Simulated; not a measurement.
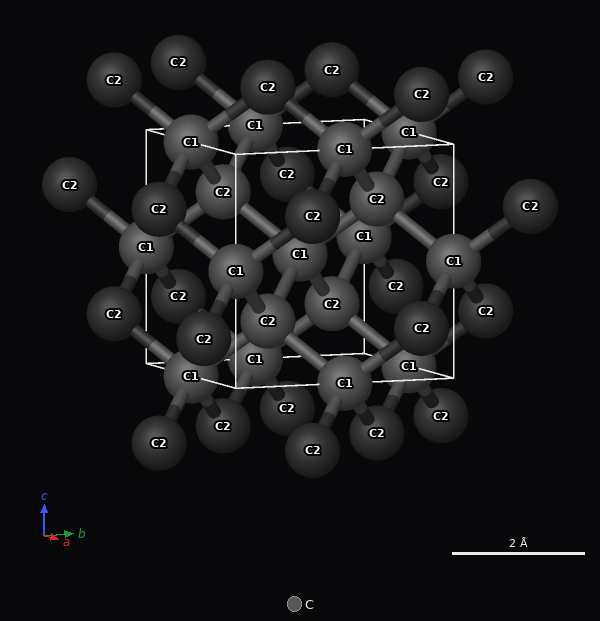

**Figure 1.** The structure as given in the input (ball-and-stick view of the cell 4 times as large as that of the calculation, set on its symmetry axes, seen slightly off an axis; neighbours outside the cell are drawn fainter; atoms are numbered from 1 in the order of the input). Near neighbours in the crystal (not all of them lie inside the picture): C has 4 C at 1.55 Å.

# C: a changed input and its effect

System: C (Fd-3m, 2 atoms in the cell).
Method of run A: DFT PBE, scalar-relativistic, plane waves, PAW, no spin polarisation.

The structure derives from an entry of the Crystallography Open Database. Text and figures count atoms from 1; the logs count them from 0 in places.

**Input, run A**
```yaml
crystal:
  lattice:
    - [0.0, 1.784256032, 1.784256032]
    - [1.784256032, 0.0, 1.784256032]
    - [1.784256032, 1.784256032, 0.0]
  atoms:
    - { symbol: C, position: [0.5, 0.5, 0.5] }
    - { symbol: C, position: [0.75, 0.75, 0.75] }
basis:
  ecutwfc: 420
kpoints:
  mp_grid: { grid: [12, 12, 12] }
hamiltonian:
  xc: pbe
scf:
  occupations: { method: gaussian, width: 0.02 }
output:
  forces: true
  stress: true
  eigenvalues: true
```

Command:
```bash
dft run input.yaml --threads 1 --pin off --max-ram 1331MiB --backend cpu --events-out ev --progress --plain --runs-dir out
```

Hardware: 1 thread of an x86-64 CPU, shared host.

**Output, shortened to warnings, some set-up lines, iterations and results (run A)**
```
Basis set: ecut = 420 eV, 229 PW (Γ), exchange–correlation on 36×36×36 points (8 copies of the dense FFT grid, shifted against one another)
Symmetry: 48 space group operations
k-points: 72 of 1728
Initial density: superposition of atomic densities (neutral atoms: chi_scale 0, normalization atom), corrected by the library's trained network
[...]
SCF iter   1: F=—  HF=-501.615480 eV  |F-HF|=—  |Δ(HF+E_count)|=         —  Δρ=1.77e-3  dr2=9.68e-5  ethr=1.77e-3  ⟨swp⟩=5.2  Hψ=3782  notcnv=0
SCF iter   2: F=—  HF=-501.615577 eV  |F-HF|=—  |Δ(HF+E_count)|=   9.74e-5  Δρ=9.09e-4  dr2=2.63e-5  ethr=1.21e-6  ⟨swp⟩=2.0  Hψ=1405  notcnv=0
SCF iter   3: F=—  HF=-501.615629 eV  |F-HF|=—  |Δ(HF+E_count)|=   5.12e-5  Δρ=1.36e-4  dr2=1.36e-6  ethr=3.29e-7  ⟨swp⟩=2.1  Hψ=854  notcnv=0
SCF iter   4: F=—  HF=-501.615628 eV  |F-HF|=—  |Δ(HF+E_count)|=   4.62e-7  Δρ=6.08e-5  dr2=2.33e-7  ethr=1.70e-8  ⟨swp⟩=1.4  Hψ=633  notcnv=0
SCF iter   5: F=-501.615628 eV  HF=-501.615628 eV  |F-HF|=1.17e-10  |Δ(HF+E_count)|=   2.15e-8  Δρ=3.56e-6  dr2=5.81e-10  ethr=2.91e-9  ⟨swp⟩=2.4  Hψ=865  notcnv=0
SCF iter   6: F=-501.615628 eV  HF=-501.615628 eV  |F-HF|=8.87e-12  |Δ(HF+E_count)|=  4.44e-11  Δρ=3.59e-7  dr2=4.09e-12  ethr=7.26e-12  ⟨swp⟩=1.4  Hψ=1740  notcnv=0
SCF 1 converged in 6 iterations: F = -501.615628 eV  dr2 = 4.09e-12
SCF converged after 6 iterations
Free energy (F): -501.615628 eV
Harris-Foulkes:  -501.615628 eV  (|F-HF|=8.87e-12)
Internal energy: -501.615628 eV  (E = F + TS)
E sigma→0 (E₀):  -501.615628 eV
Fermi energy:    15.367981 eV
--- Per-component energies (eV) ---
  E_band       = 34.564903
  E_kinetic    = 184.433310
  E_local      = -122.508570  (includes V_loc(G=0)·N_el)
  E_nonlocal   = 53.298152
  E_hartree    = 26.789282
  E_xc         = -97.404791
  E_vxc        = -120.922140  (∫ρ·V_xc dr)
  E_paw        = -198.434458  (= ΣΔE_a)
  E_vpaw       = -13.314428  (= ΣTr[D̂ρ^β])
  E_aug_tail   = 0.000018  (compensation charges beyond the density's cutoff)
  E_ewald      = -347.788572
  E_smearing   = -0.000000  (= −TS)
  E_closure    = -0.000000  (closes the sum)
  Σ components = -501.615628   (vs F -501.615628, Δ=0.00e0)
--- Forces (eV/Å), atoms counted from 1 ---
  atom   1  C      0.00000000     0.00000000    -0.00000000
  atom   2  C      0.00000000     0.00000000    -0.00000000
  max |Σ_I F_I| component: 1.11e-16 eV/Å
--- Stress (GPa, compression-positive) ---
        1.125093      -0.000000       0.000000
        0.000000       1.125093      -0.000000
        0.000000       0.000000       1.125093
  P = ⅓ Tr σ = 1.1251 GPa (11.251 kbar)
```

For run B the input was changed thus:
```diff
-    - [0.0, 1.784256032, 1.784256032]
-    - [1.784256032, 0.0, 1.784256032]
-    - [1.784256032, 1.784256032, 0.0]
+    - [0.0, 1.724761808, 1.724761808]
+    - [1.724761808, 0.0, 1.724761808]
+    - [1.724761808, 1.724761808, 0.0]
-  xc: pbe
+  xc: lda
```

How does run B compare with run A?

The total energies belong to different methods, so their difference says nothing on which is more stable or more accurate. The gap on the mesh goes from 4.16 to 4.39 eV. The pressure goes from 1.13 to 37.52 GPa. The volume per atom goes from 5.68 to 5.13 Å³. The functional changes from PBE to LDA. The number of SCF iterations is the same. The plane waves at Γ go from 229 to 181.

**Output, shortened to warnings, some set-up lines, iterations and results (run B)**
```
Basis set: ecut = 420 eV, 181 PW (Γ)
Symmetry: 48 space group operations
k-points: 72 of 1728
Initial density: superposition of atomic densities (neutral atoms: chi_scale 0, normalization atom), corrected by the library's trained network
[...]
SCF iter   1: F=—  HF=-485.903200 eV  |F-HF|=—  |Δ(HF+E_count)|=         —  Δρ=8.91e-3  dr2=3.89e-3  ethr=1.77e-3  ⟨swp⟩=5.1  Hψ=3778  notcnv=0
SCF iter   2: F=—  HF=-485.902136 eV  |F-HF|=—  |Δ(HF+E_count)|=   1.06e-3  Δρ=3.97e-3  dr2=6.53e-4  ethr=4.86e-5  ⟨swp⟩=1.3  Hψ=1181  notcnv=0
SCF iter   3: F=—  HF=-485.901946 eV  |F-HF|=—  |Δ(HF+E_count)|=   1.89e-4  Δρ=3.34e-4  dr2=3.39e-6  ethr=8.16e-6  ⟨swp⟩=1.0  Hψ=576  notcnv=0
SCF iter   4: F=—  HF=-485.901946 eV  |F-HF|=—  |Δ(HF+E_count)|=   5.59e-7  Δρ=2.73e-5  dr2=4.71e-8  ethr=4.24e-8  ⟨swp⟩=2.4  Hψ=850  notcnv=0
SCF iter   5: F=-485.901946 eV  HF=-485.901946 eV  |F-HF|=1.11e-10  |Δ(HF+E_count)|=   8.55e-9  Δρ=4.99e-6  dr2=1.07e-9  ethr=5.89e-10  ⟨swp⟩=2.2  Hψ=864  notcnv=0
SCF iter   6: F=-485.901946 eV  HF=-485.901946 eV  |F-HF|=5.12e-12  |Δ(HF+E_count)|=  1.93e-12  Δρ=3.79e-7  dr2=9.68e-12  ethr=1.34e-11  ⟨swp⟩=1.0  Hψ=1740  notcnv=0
SCF 1 converged in 6 iterations: F = -485.901946 eV  dr2 = 9.68e-12
SCF converged after 6 iterations
Free energy (F): -485.901946 eV
Harris-Foulkes:  -485.901946 eV  (|F-HF|=5.12e-12)
Internal energy: -485.901946 eV  (E = F + TS)
E sigma→0 (E₀):  -485.901946 eV
Fermi energy:    17.126897 eV
--- Per-component energies (eV) ---
  E_band       = 43.112318
  E_kinetic    = 191.654343
  E_local      = -117.202026  (includes V_loc(G=0)·N_el)
  E_nonlocal   = 56.844083
  E_hartree    = 25.232993
  E_xc         = -98.543210
  E_vxc        = -122.761047  (∫ρ·V_xc dr)
  E_paw        = -184.228563  (= ΣΔE_a)
  E_vpaw       = -15.889012  (= ΣTr[D̂ρ^β])
  E_aug_tail   = 0.000018  (compensation charges beyond the density's cutoff)
  E_ewald      = -359.785249
  E_core_change = 0.125665  (= ΣΔE_core)
  E_smearing   = -0.000000  (= −TS)
  E_closure    = -0.000000  (closes the sum)
  Σ components = -485.901946   (vs F -485.901946, Δ=0.00e0)
--- Forces (eV/Å), atoms counted from 1 ---
  atom   1  C     -0.00000000     0.00000000     0.00000000
  atom   2  C     -0.00000000    -0.00000000     0.00000000
  max |Σ_I F_I| component: 2.04e-16 eV/Å
--- Stress (GPa, compression-positive) ---
       37.521225       0.000000      -0.000000
        0.000000      37.521225      -0.000000
       -0.000000       0.000000      37.521225
  P = ⅓ Tr σ = 37.5212 GPa (375.212 kbar)
```

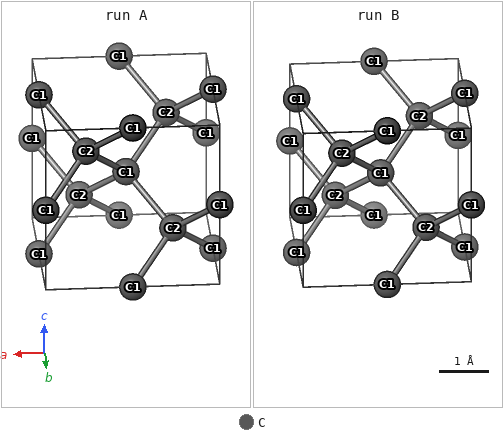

**Figure 2.** The two input geometries at one scale (ball-and-stick view of the cell 4 times as large as that of the calculation, set on its symmetry axes, seen at an oblique angle). No atom moves by more than 0.005 Å relative to the cell. The drawn cell changes as follows: a = b = c 3.569 → 3.450 Å (−3.3 %); the volume changes by −9.7 %. Among the contacts that change: C1–C2 1.545 → 1.494 Å.

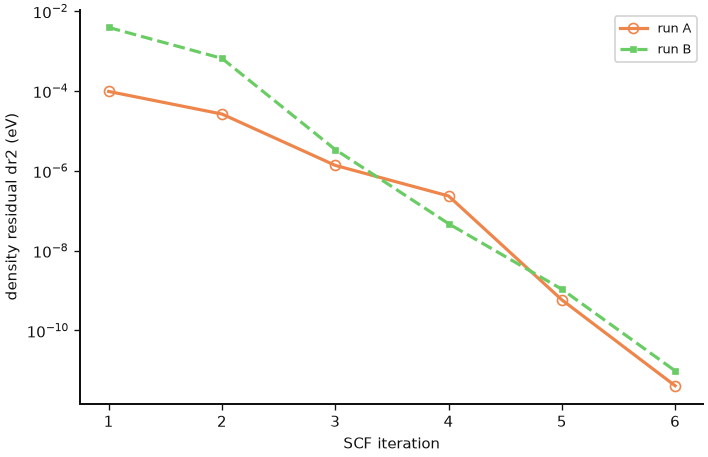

**Figure 3.** Convergence of the two runs: density residual dr2 against the SCF iteration. Run A takes 6 iterations in all, and run B takes 6.

**The two runs side by side**

```tsv
quantity	run A	run B
outcome	converged	converged
free energy per atom (eV)	−250.8078	−242.9510
gap on the mesh (eV)	4.16	4.39
pressure (GPa)	1.13	37.52
volume per atom (Å³)	5.68	5.13
largest force (eV/Å)	0.000	0.000
SCF iterations	6	6
irreducible k-points	72	72
plane waves at Γ	229	181
wall time (shared host)	0.61 s	0.78 s
```

For run B: The cell is under a pressure of 38 GPa at this level, so it is not at its volume of zero pressure.
